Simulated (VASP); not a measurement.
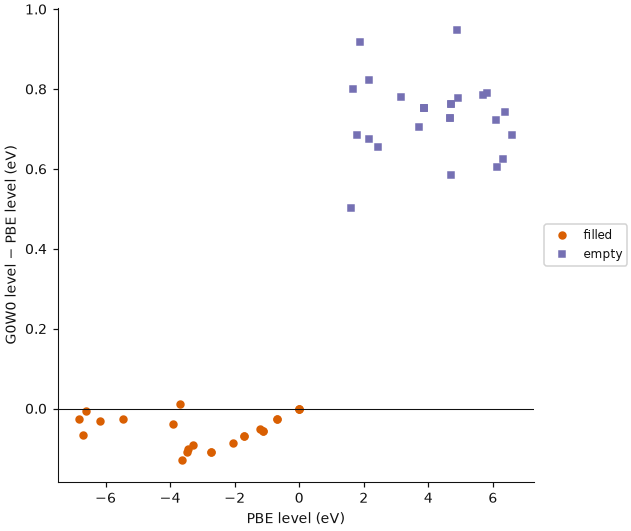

Change of each level from PBE to G0W0 against its PBE energy, both sets counted from their own valence top.

System: zincblende GaP, space group F-43m, 2 atoms in the primitive cell; cubic a = 5.437 Å. Starting point: PBE, VASP PAW PBE potentials, release 64 (Ga_d_GW, P_GW), no spin polarisation, no spin-orbit coupling, 4×4×4 k mesh, 500 eV cutoff, Gaussian smearing of 0.01 eV (VASP). Many-body step: G0W0 with GW iterations 1, cutoff of the response function 150 eV, frequency points 48 and empty bands 151.

> What does G0W0 do to the gap?

Over the k points that were corrected, the smallest gap goes from 1.61 eV in PBE (Γ to X) to 2.12 eV in G0W0 (Γ to X), a change of +0.51 eV (+31 %).

> Is the correction a rigid shift of the empty levels?

Counted from the valence top, the lowest empty level moves by +0.91 eV at Γ, +0.80 eV at L and +0.51 eV at X; over the 8 points that were corrected the shifts run from +0.51 to +0.91 eV: a spread of 0.40 eV on a mean of 0.72 eV, so one scissor shift doesn't describe this level. The top filled level also moves against the valence top, by −0.11 eV at W.

> What are the quasiparticle weights at the band edges?

The quasiparticle weight (renormalisation factor) lies between 0.74 and 0.79 for the top filled and first empty levels.

| k point | PBE direct gap (eV) | G0W0 direct gap (eV) |
| --- | --- | --- |
| Γ | 1.88 | 2.79 |
| L | 2.81 | 3.67 |
| X | 4.33 | 4.94 |

The k mesh is coarse (spacing up to 0.50 Å⁻¹), so the values aren't converged. Bands, screening cutoff and mesh are small and nothing is extrapolated, so the quasiparticle values aren't converged. Measured GaP has its conduction bottom near X; the order of its valleys hangs on the functional and the volume. The cell was derived from a database entry in an earlier step, so it needn't be the measured one.

The VASP run behind this (2 atoms in its input) needed 66 s on 4 MPI ranks of Intel Xeon Platinum 8488C (Sapphire Rapids). The command was `mpirun -np 4 vasp_std > vasp.out`. The host was shared, so the time is rough.
